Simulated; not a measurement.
**Geometry relaxation of TiSi$_{2}$**

- system: TiSi$_{2}$ (Cmcm, 12 atoms in the cell)
- method: DFT PBE, scalar-relativistic, plane waves, PAW, no spin polarisation

The structure derives from a Materials Project entry. It belongs to a series of runs on one base structure; here: 0 of 8 Si sites taken by Ge, cell and atoms relaxed. Figures and captions count atoms from 1; the log counts them from 0 in places.

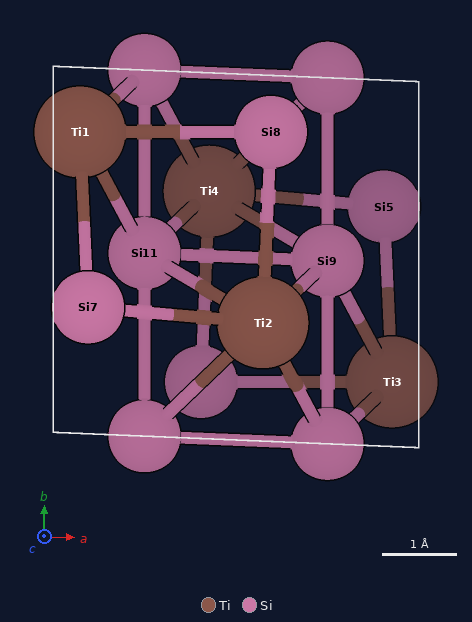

Fig. 1: The input geometry (ball-and-stick view of the cell of the calculation, along the c axis; atoms are numbered from 1 in the order of the input). An atom can appear more than once, as a periodic image. Near neighbours in the periodic cell (some may lie outside the picture): Ti has 10 Si at 2.59 to 2.83 Å; Si has 2 Si at 2.40 Å and 6 Ti at 2.59 to 2.83 Å; Si has 4 Si at 2.52 Å and 4 Ti at 2.67 to 2.68 Å.

## Key numbers

| quantity | value |
| --- | --- |
| outcome | converged |
| space group (tolerance 0.01 Å) | Cmcm (63) |
| electrons treated | 80 |
| free energy | −15091.9408 eV |
| Fermi energy | 12.786 eV |
| gap on the k-point mesh | none (metallic) |
| pressure | 0.01 GPa |
| final volume | 172.19 Å³ |
| largest force (length of the vector) at the end | 0.014 eV/Å |
| final cell | a = 5.039 Å, b = 5.039 Å, c = 7.009 Å, α = 100.26°, β = 100.26°, γ = 90.51° |
| hardware | 2 threads of Oxide Virtual Turin-like (Zen 5), 32 GiB of memory available, shared host |
| wall time | 52 s (CPU time 1.7 min) |
| peak memory | 1 GiB |

## The input
```yaml
crystal:
  lattice:
    - [3.5476078542, 0.0, -3.5792221396]
    - [3.5476078542, 0.0, 3.5792221396]
    - [-1.7738039271, -6.7803428775, 0.0]
  atoms:
    - { symbol: Ti, position: [0.073409474, 0.823409474, 0.7936378962] }
    - { symbol: Ti, position: [0.573409474, 0.323409474, 0.7936378962] }
    - { symbol: Ti, position: [0.926590526, 0.176590526, 0.2063621038] }
    - { symbol: Ti, position: [0.426590526, 0.676590526, 0.2063621038] }
    - { symbol: Si, position: [0.9045737622, 0.6545737622, 0.1182950488] }
    - { symbol: Si, position: [0.4045737622, 0.1545737622, 0.1182950488] }
    - { symbol: Si, position: [0.0954262378, 0.3454262378, 0.8817049512] }
    - { symbol: Si, position: [0.5954262378, 0.8454262378, 0.8817049512] }
    - { symbol: Si, position: [0.7499140681, 0.4999140681, 0.4996562723] }
    - { symbol: Si, position: [0.2499140681, 0.9999140681, 0.4996562723] }
    - { symbol: Si, position: [0.2500859319, 0.5000859319, 0.5003437277] }
    - { symbol: Si, position: [0.7500859319, 8.59319e-05, 0.5003437277] }
basis:
  ecutwfc: 420
kpoints:
  mp_grid: { grid: [8, 8, 6] }
hamiltonian:
  xc: pbe
scf:
  occupations: { method: gaussian, width: 0.1 }
output:
  forces: true
  stress: true
  eigenvalues: true
  write_density: true
  write_potential: true
  elf: true
  volumetric_format: npy
relax:
  adjacent_minimum: "off"
  f_tol: 0.015
  max_steps: 60
  cell: { stress_tol: 0.15 }
```

Command:
```bash
dft run input.yaml --threads 2 --pin off --max-ram 5120MiB --backend cpu --events-out ev --progress --plain --runs-dir out
```

## The program's output
```
Engine: dft, x86_64-unknown-linux-gnu
Pseudopotentials: kind: paw
Pseudopotential: Ti, paw, valence charge 12, recommended cutoff 420 eV (normal), Ti.paw
Pseudopotential: Si, paw, valence charge 4, recommended cutoff 420 eV (normal), Si.paw
Functional definition: PBE
  parameter kappa = 0.804
  parameter beta = 0.06672455060314922
  exchange = pbe_x(kappa = kappa, mu = beta*pi^2/3)
  correlation = pbe_c(beta = beta)
Crystal: 12 atoms, lattice volume = 172.189 Å³
Basis set: ecut = 420 eV, 3377 PW (Γ), exchange–correlation on 72×72×96 points (8 copies of the dense FFT grid, shifted against one another)
Bands: 52, of which v1, the nominal top of the filled ones, is band 40 counted from 1 (39 counted from 0)
Symmetry: 8 space group operations
Space group: Cmcm (ITA 63), of the structure as read, at distance tolerance 5.6e-5 Å
k-points: 114 of 384
Non-local potential: Ti, projectors of the file, l = 0: 3, l = 1: 2, l = 2: 3, l = 3: 1
Non-local potential: Si, projectors of the file, l = 0: 2, l = 1: 2, l = 2: 2
PAW form: soft (Blöchl's): semilocal exchange-correlation on the pseudo side does not see the compensation charge
PAW one-centre angular grid: Ti, 590 points (default); XC on 64 Gauss nodes
PAW one-centre angular grid: Si, 110 points (default); XC on 64 Gauss nodes
Initial density: superposition of atomic densities (neutral atoms: chi_scale 0, normalization atom), corrected by the library's trained network
Initial wavefunctions: pseudopotential atomic-orbital guess
Functional: x = pbe(κ = 0.804, μ = 0.2195149727645171), c = pbe(β = 0.06672455060314922)
SCF iter   1: F=—  HF=-15091.951207 eV  |F-HF|=—  |Δ(HF+E_count)|=         —  Δρ=5.87e-3  dr2=9.43e-2  ethr=1.77e-3  ⟨swp⟩=7.3  Hψ=26731  notcnv=0
preconditioner: auto → Kerker (q_TF=auto, 2.401 Å⁻¹)  [metal: Δε(μ)=0.003 eV  Ē_g=6.352 eV  σ=0.100 eV  W_gap=0.02  n_scr=34 (ndim 8)  ℏωp=19.6 eV  f_vac=0.000  D(μ)=3.26/eV (n_scr^D=20)]
SCF iter   2: F=—  HF=-15091.941920 eV  |F-HF|=—  |Δ(HF+E_count)|=   9.29e-3  Δρ=2.27e-3  dr2=1.47e-2  ethr=1.18e-4  ⟨swp⟩=2.0  Hψ=7582  notcnv=0  defer=19
SCF iter   3: F=—  HF=-15091.940829 eV  |F-HF|=—  |Δ(HF+E_count)|=   1.09e-3  Δρ=6.45e-4  dr2=1.57e-3  ethr=1.84e-5  ⟨swp⟩=2.0  Hψ=6246  notcnv=0  defer=19
SCF iter   4: F=—  HF=-15091.940706 eV  |F-HF|=—  |Δ(HF+E_count)|=   1.23e-4  Δρ=1.37e-4  dr2=6.38e-5  ethr=1.96e-6  ⟨swp⟩=2.0  Hψ=6851  notcnv=0  defer=19
SCF iter   5: F=—  HF=-15091.940772 eV  |F-HF|=—  |Δ(HF+E_count)|=   6.64e-5  Δρ=2.82e-5  dr2=2.23e-6  ethr=7.98e-8  ⟨swp⟩=2.0  Hψ=7576  notcnv=0  defer=19
SCF iter   6: F=-15091.940772 eV  HF=-15091.940772 eV  |F-HF|=5.37e-8  |Δ(HF+E_count)|=   3.35e-8  Δρ=6.33e-6  dr2=9.39e-8  ethr=1.25e-10  ⟨swp⟩=13.9  Hψ=43639  notcnv=0
SCF 1 converged in 6 iterations: F = -15091.940772 eV  dr2 = 9.39e-8
  greatest PAW one-centre occupation: 0.999 electrons in one spin orbital (limit 2), on the Ti atom at site 3 (counted from 0), in its partial waves of l = 0
relax step   1: F+E_penalty+E_count = -15091.94077202 eV  Δ(F+E_penalty+E_count) = +0.000e0 eV  max|allowed force component| = 1.369e-2 eV/Å  Δτ_max = 0.0000 Å  P = +0.005 GPa  Ω = 172.189 Å³  (6 SCF iters, dr2 threshold 1.00e-7 eV, accepted)
Initial density: handed on by an earlier stage of this run
Initial wavefunctions: pseudopotential atomic-orbital guess (no wavefunctions were taken with the density)
iter 1 solved again at ethr=1.91e-7 eV; its pass at ethr=3.10e-3 eV (dr2=1.53e-4 eV) is discarded
SCF iter   1: F=—  HF=-15091.940692 eV  |F-HF|=—  |Δ(HF+E_count)|=         —  Δρ=6.87e-6  dr2=8.13e-8  ethr=1.91e-7  ⟨swp⟩=3.4  Hψ=40446  notcnv=0
eigensolver tolerance schedule: the retry pair's looser diagonalisation over-reported the residual by 1878.05 of it (diagonalisation noise at 0.13 of the residual, at the tolerance the schedule requests for it); recorded, not acted on — ethr = c·dr2/N_el stays at c = 1.0e-1
preconditioner: auto → Kerker (q_TF=auto, 2.401 Å⁻¹)  [metal: Δε(μ)=0.010 eV  Ē_g=6.393 eV  σ=0.100 eV  W_gap=0.05  n_scr=34 (ndim 8)  ℏωp=19.6 eV  f_vac=0.000  D(μ)=3.10/eV (n_scr^D=16)]
SCF iter   2: F=—  HF=-15091.940772 eV  |F-HF|=—  |Δ(HF+E_count)|=   8.06e-5  Δρ=3.76e-6  dr2=4.27e-8  ethr=1.02e-10  ⟨swp⟩=2.7  Hψ=10842  notcnv=0
SCF iter   3: F=—  HF=-15091.940772 eV  |F-HF|=—  |Δ(HF+E_count)|=   4.79e-9  Δρ=1.56e-6  dr2=7.15e-9  ethr=5.34e-11  ⟨swp⟩=1.5  Hψ=6029  notcnv=0
iter 4 did not close the SCF: its close was put off for the readings that it lacked (scf_convergence_deferred on its scf_iter line)
SCF iter   4: F=-15091.940772 eV  HF=-15091.940772 eV  |F-HF|=3.17e-10  |Δ(HF+E_count)|=   1.04e-9  Δρ=3.99e-7  dr2=4.63e-10  ethr=8.94e-12  ⟨swp⟩=2.3  Hψ=7705  notcnv=0
iter 5 did not close the SCF: its close was put off for the readings that it lacked (scf_convergence_deferred on its scf_iter line)
SCF iter   5: F=-15091.940772 eV  HF=-15091.940772 eV  |F-HF|=1.09e-11  |Δ(HF+E_count)|=  4.37e-11  Δρ=1.44e-7  dr2=2.87e-11  ethr=1.00e-12  ⟨swp⟩=2.2  Hψ=7521  notcnv=0
SCF iter   6: F=-15091.940772 eV  HF=-15091.940772 eV  |F-HF|=1.82e-12  |Δ(HF+E_count)|=  1.82e-12  Δρ=4.38e-8  dr2=3.65e-12  ethr=1.00e-12  ⟨swp⟩=5.5  Hψ=26310  notcnv=0
SCF 2 converged in 6 iterations: F = -15091.940772 eV  dr2 = 3.65e-12
relax step   2: F+E_penalty+E_count = -15091.94077206 eV  Δ(F+E_penalty+E_count) = -3.836e-8 eV  max|allowed force component| = 1.368e-2 eV/Å  Δτ_max = 0.0000 Å  P = +0.005 GPa  Ω = 172.189 Å³  stress off target by 8.39e-2 GPa  SCF on the basis re-selected at this cell (its energy is not comparable with the rows above)  (6 SCF iters)
```

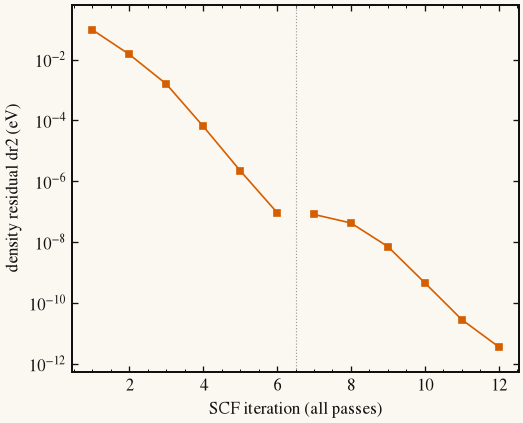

Fig. 2: Convergence of the self-consistent field: density residual dr2 against the SCF iteration. The dotted lines part the SCF passes of the relaxation: geometry steps, rejected trials and re-solves on a re-selected basis. The passes take 6 and 6 iterations.

```
basis re-selected at this cell: Δ(F+E_penalty+E_count) = -3.836e-8 eV, ΔP = +0.000 GPa vs the last step (what re-selecting the basis moved, of the pressure what is left beyond the Pulay correction that the steps carried, after the strain that the cell walked since its last selection, with what the two solves' SCF thresholds leave and, on support functions, any second-order correction that the steps lacked; it is no measure of the basis error at this ecutwfc). This SCF's stress stands 8.39e-2 GPa from its target on what of the cell is left free (relax.cell.stress_tol is 1.50e-1 GPa) and its largest allowed force component is 1.37e-2 eV/Å (relax.f_tol is 1.50e-2 eV/Å): within both
SCF converged after 6 iterations
Free energy (F): -15091.940772 eV
Harris-Foulkes:  -15091.940772 eV  (|F-HF|=1.82e-12)
Internal energy: -15091.925249 eV  (E = F + TS)
E sigma→0 (E₀):  -15091.933011 eV
Entropy (-TS):   -0.015523 eV (-1.294 meV/atom)
Fermi energy:    12.785781 eV
--- Per-component energies (eV) ---
  E_band       = -460.497485
  E_kinetic    = 1437.784486
  E_local      = -4160.880390  (includes V_loc(G=0)·N_el)
  E_nonlocal   = 236.841190
  E_hartree    = 1806.318444
  E_xc         = -845.497450
  E_vxc        = -881.097103  (∫ρ·V_xc dr)
  E_paw        = -8293.721991  (= ΣΔE_a)
  E_vpaw       = -705.783051  (= ΣTr[D̂ρ^β])
  E_aug_tail   = 0.000570  (compensation charges beyond the density's cutoff)
  E_ewald      = -5272.770108
  E_smearing   = -0.015523  (= −TS)
  E_closure    = -0.000000  (closes the sum)
  Σ components = -15091.940772   (vs F -15091.940772, Δ=0.00e0)
--- Forces (eV/Å), atoms counted from 1 ---
  atom   1  Ti     0.00160625     0.00458123    -0.00000000
  atom   2  Ti     0.00160625     0.00458123    -0.00000000
  atom   3  Ti    -0.00160625    -0.00458123     0.00000000
  atom   4  Ti    -0.00160625    -0.00458123     0.00000000
  atom   5  Si     0.00095892    -0.00804679     0.00000000
  atom   6  Si     0.00095892    -0.00804679     0.00000000
  atom   7  Si    -0.00095892     0.00804679    -0.00000000
  atom   8  Si    -0.00095892     0.00804679    -0.00000000
  atom   9  Si    -0.00132624     0.01367780     0.00000000
  atom  10  Si    -0.00132624     0.01367780     0.00000000
  atom  11  Si     0.00132624    -0.01367780     0.00000000
  atom  12  Si     0.00132624    -0.01367780     0.00000000
  max |Σ_I F_I| component: 1.73e-18 eV/Å
--- Stress (GPa, compression-positive) ---
       -0.044853      -0.005973       0.000000
       -0.005973       0.083648       0.000000
        0.000000       0.000000      -0.023781
  P = ⅓ Tr σ = 0.0050 GPa (0.050 kbar)
--- Band table (eV; the first three rows and the last of 114) ---
  k-point 0: bands = ["-44.0384", "-44.0296", "-44.0268", "-44.0268", "-20.4080", "-20.4080", "-20.3955", "-20.3955", "-20.3880", "-20.3552", "-20.3458", "-20.3429", "-20.3206", "-20.3194", "-20.3194", "-20.3042", "-0.2203", "2.0032", "4.1157", "4.1157", "4.2679", "5.1863", "5.1863", "6.5387", "6.5387", "8.7645", "8.7645", "9.4006", "9.6024", "9.6024", "9.7181", "9.8726", "10.2698", "10.2822", "10.3621", "10.3621", "10.6602", "10.7271", "10.7461", "13.2453", "13.4797", "13.5855", "13.6691", "14.1030", "14.1806", "14.5129", "14.5129", "14.6413", "14.6413", "14.8510", "15.2634", "15.2634"]
  k-point 1: bands = ["-44.0383", "-44.0296", "-44.0268", "-44.0268", "-20.4080", "-20.4080", "-20.3955", "-20.3955", "-20.3866", "-20.3553", "-20.3457", "-20.3428", "-20.3208", "-20.3194", "-20.3194", "-20.3056", "-0.1397", "1.7115", "4.1156", "4.1156", "4.6799", "5.1876", "5.1876", "6.5327", "6.5327", "8.8662", "8.8662", "9.3094", "9.4051", "9.4051", "9.5204", "9.7275", "9.8668", "10.2646", "10.4786", "10.4786", "10.5485", "10.7764", "11.3369", "13.2229", "13.4213", "13.6119", "13.6339", "13.8644", "14.5088", "14.5088", "14.5428", "14.6403", "14.6403", "15.0718", "15.0994", "15.1881"]
  k-point 2: bands = ["-44.0383", "-44.0297", "-44.0268", "-44.0268", "-20.4080", "-20.4080", "-20.3955", "-20.3955", "-20.3837", "-20.3555", "-20.3454", "-20.3425", "-20.3210", "-20.3194", "-20.3194", "-20.3085", "0.0856", "1.1811", "4.1156", "4.1156", "5.1876", "5.1876", "5.5592", "6.5327", "6.5327", "8.1851", "8.8663", "8.8663", "9.4050", "9.4050", "9.5719", "9.7472", "9.8558", "10.2537", "10.3860", "10.4786", "10.4786", "10.8393", "11.6195", "13.1853", "13.5503", "13.5577", "13.6005", "13.6575", "14.5088", "14.5088", "14.6403", "14.6403", "14.9019", "15.1881", "15.1881", "15.2930"]
  k-point 113: bands = ["-44.0342", "-44.0305", "-44.0305", "-44.0258", "-20.4268", "-20.4080", "-20.4074", "-20.4074", "-20.3750", "-20.3436", "-20.3436", "-20.3390", "-20.3255", "-20.3255", "-20.3150", "-20.3003", "2.0086", "2.9687", "2.9687", "2.9696", "3.3539", "3.5998", "3.5998", "6.3133", "7.9002", "8.1750", "9.2243", "9.2243", "9.4615", "9.4615", "9.5705", "10.3289", "10.7541", "10.7541", "11.1228", "11.3517", "11.9192", "11.9192", "12.1401", "12.2249", "12.2574", "13.2432", "13.2432", "13.9468", "14.2224", "14.4116", "14.4333", "14.4333", "14.5839", "14.5877", "15.1834", "15.1834"]
--- Relaxed structure (1 steps of the walk, 1 accepted, 1 SCFs on fresh bases) ---
  F+E_penalty+E_count = -15091.94077206 eV   max|allowed force component| = 1.368e-2 eV/Å   (the final SCF, on the basis selected at the relaxed cell)
  cell:  # Å, volume = 172.1892 Å³
    - [3.5476078542, 0.0, -3.5792221396]
    - [3.5476078542, 0.0, 3.5792221396]
    - [-1.7738039271, -6.7803428775, 0.0]
  atoms:
    - { symbol: Ti, position: [0.07340947399999997, 0.823409474, 0.7936378962] }
    - { symbol: Ti, position: [0.5734094740000001, 0.3234094740000001, 0.7936378962] }
    - { symbol: Ti, position: [0.926590526, 0.17659052599999997, 0.2063621038] }
    - { symbol: Ti, position: [0.42659052600000014, 0.6765905260000001, 0.2063621038] }
    - { symbol: Si, position: [0.9045737622, 0.6545737622, 0.1182950488] }
    - { symbol: Si, position: [0.4045737622000001, 0.1545737622, 0.1182950488] }
    - { symbol: Si, position: [0.09542623779999998, 0.3454262378, 0.8817049511999999] }
    - { symbol: Si, position: [0.5954262377999999, 0.8454262377999999, 0.8817049511999999] }
    - { symbol: Si, position: [0.7499140680999999, 0.49991406809999994, 0.4996562722999999] }
    - { symbol: Si, position: [0.2499140681, 0.9999140681, 0.4996562722999999] }
    - { symbol: Si, position: [0.25008593190000006, 0.5000859319000001, 0.5003437277] }
    - { symbol: Si, position: [0.7500859319000001, 8.593190000005801e-5, 0.5003437277] }
```

## Trajectory as extended XYZ (Å, eV, eV/Å), 2 frames, from step=1 to step=2
```
12
Lattice="3.5476 0.0000 -3.5792 3.5476 0.0000 3.5792 -1.7738 -6.7803 0.0000" Properties=species:S:1:pos:R:3:forces:R:3 step=1 energy=-15091.94077 pressure_GPa=0.00
Ti    1.7738   -5.3811    2.6844    0.0016   0.0044   0.0000
Ti    1.7738   -5.3811   -0.8948    0.0016   0.0044   0.0000
Ti    3.5476   -1.3992   -2.6844   -0.0016  -0.0044   0.0000
Ti    3.5476   -1.3992    0.8948   -0.0016  -0.0044   0.0000
Si    5.3214   -0.8021   -0.8948    0.0010  -0.0081   0.0000
Si    1.7738   -0.8021   -0.8948    0.0010  -0.0081   0.0000
Si    0.0000   -5.9783    0.8948   -0.0010   0.0081   0.0000
Si    3.5476   -5.9783    0.8948   -0.0010   0.0081   0.0000
Si    3.5476   -3.3878   -0.8948   -0.0013   0.0137   0.0000
Si    3.5476   -3.3878    2.6844   -0.0013   0.0137   0.0000
Si    1.7738   -3.3925    0.8948    0.0013  -0.0137   0.0000
Si    1.7738   -3.3925   -2.6844    0.0013  -0.0137   0.0000
12
Lattice="3.5476 0.0000 -3.5792 3.5476 0.0000 3.5792 -1.7738 -6.7803 0.0000" Properties=species:S:1:pos:R:3:forces:R:3 step=2 energy=-15091.94077 pressure_GPa=0.01
Ti    1.7738   -5.3811    2.6844    0.0016   0.0046   0.0000
Ti    1.7738   -5.3811   -0.8948    0.0016   0.0046   0.0000
Ti    3.5476   -1.3992   -2.6844   -0.0016  -0.0046   0.0000
Ti    3.5476   -1.3992    0.8948   -0.0016  -0.0046   0.0000
Si    5.3214   -0.8021   -0.8948    0.0010  -0.0080   0.0000
Si    1.7738   -0.8021   -0.8948    0.0010  -0.0080   0.0000
Si    0.0000   -5.9783    0.8948   -0.0010   0.0080   0.0000
Si    3.5476   -5.9783    0.8948   -0.0010   0.0080   0.0000
Si    3.5476   -3.3878   -0.8948   -0.0013   0.0137   0.0000
Si    3.5476   -3.3878    2.6844   -0.0013   0.0137   0.0000
Si    1.7738   -3.3925    0.8948    0.0013  -0.0137   0.0000
Si    1.7738   -3.3925   -2.6844    0.0013  -0.0137   0.0000
```

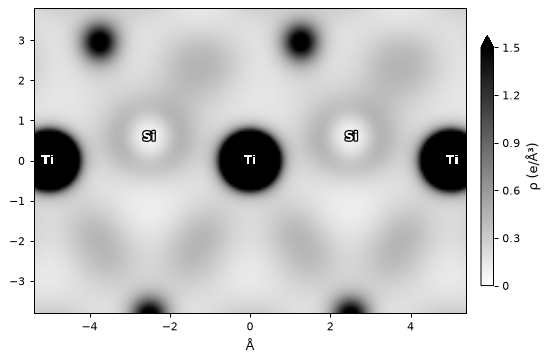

Fig. 3: Valence pseudo-density on the (100) plane of the calculation cell. The section cuts through Ti and Si sites. Ti–Si (2.59 Å): ρ is about 0.31 e/Å³ halfway. Away from the nuclei the density in this plane falls to 0.1 e/Å³ at its lowest. The plotted fields are those of the smooth pseudo-waves, so they aren't physical inside the PAW spheres.

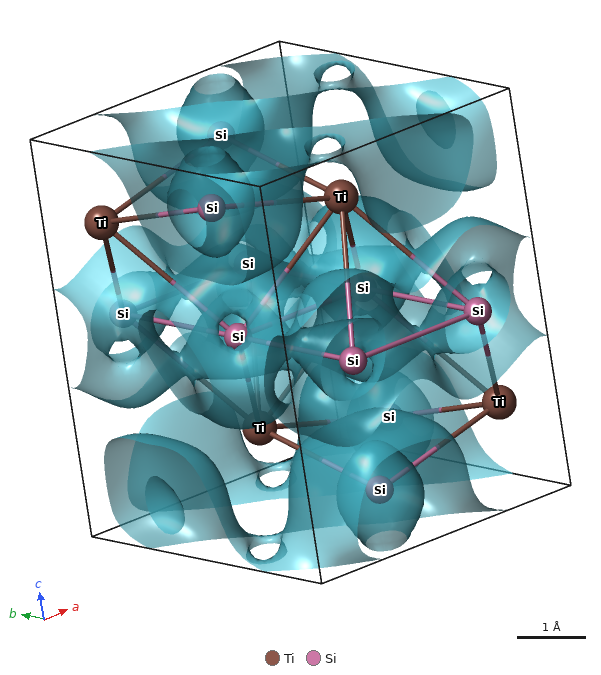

Fig. 4: Isosurface of the ELF at 0.55 (cyan), seen at an oblique angle. Only the valence region is drawn (cores and ρ < 0.01 e/Å³ removed). Sticks mark near contacts. The outline is the calculation cell. The ELF exceeds this value in channels that run through the cell in one direction and sheets that run through the cell in two directions, counted in one cell of 12 atoms.  Values along some short contacts: Si–Si (2.40 Å): the ELF peaks at about 0.70 between the atoms, which marks a covalent bond. Ti–Si (2.59 Å): the ELF is about 0.40 at the midpoint.
